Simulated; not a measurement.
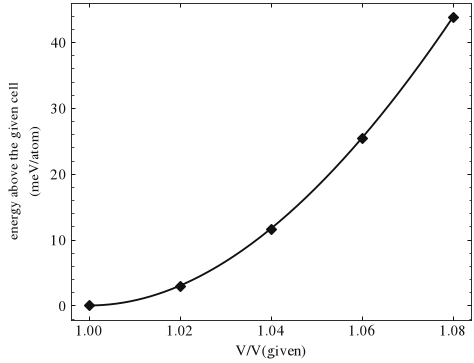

The figure shows the energy above the given cell against V/V(given) for ThSi₃Rh, space group I4mm (No. 107).

The given structure:
```
Rh Si Th
1.0
    -2.09745    2.09745    4.77632
     2.09745   -2.09745    4.77632
     2.09745    2.09745   -4.77632
Rh Si Th
1 3 1
Direct
  0.65291 0.65291 0.00000
  0.40796 0.40796 0.00000
  0.26524 0.76524 0.50000
  0.76524 0.26524 0.50000
  0.00265 0.00265 0.00000
```

Computed with an electronic-structure code: plane-wave density functional theory, PAW datasets, Gaussian smearing 0.05 eV: equation of state, the given zero-pressure cell scaled in volume with shape and atoms relaxed (as far as symmetry leaves them free). Level: revPBE with D3(BJ), no spin polarisation. The state reached is without moments.

```tsv
setting	value
exact exchange fraction	0
fraction rule	fixed
exchange screening	0 1/Å
wave cutoff	420 eV
k mesh	8×8×8
```

V(given) is 16.81 Å³/atom.

From this curve and the settings, what does the calculation give for the pressure at the same points?

The pressure falls from 0.02 GPa at V/V(given) 1.00 to −9.75 GPa at 1.08.

```csv
V/V(given),pressure (GPa)
1.00,0.02
1.02,-2.84
1.04,-5.40
1.06,-7.69
1.08,-9.75
```

Keep in mind: no spin-orbit coupling, which matters for these elements.

Run times: 5 of the runs behind this (inputs of 5 atoms) took 7 to 9.6 s of wall time each (median 8.9 s), on 8 threads of Arm Neoverse V2. Launch command: `dft run input.yaml --threads 8 --pin off --max-ram 12288MiB --backend cpu --events-out ev --progress --plain --runs-dir out`. The hosts were shared, and the program was a development build.
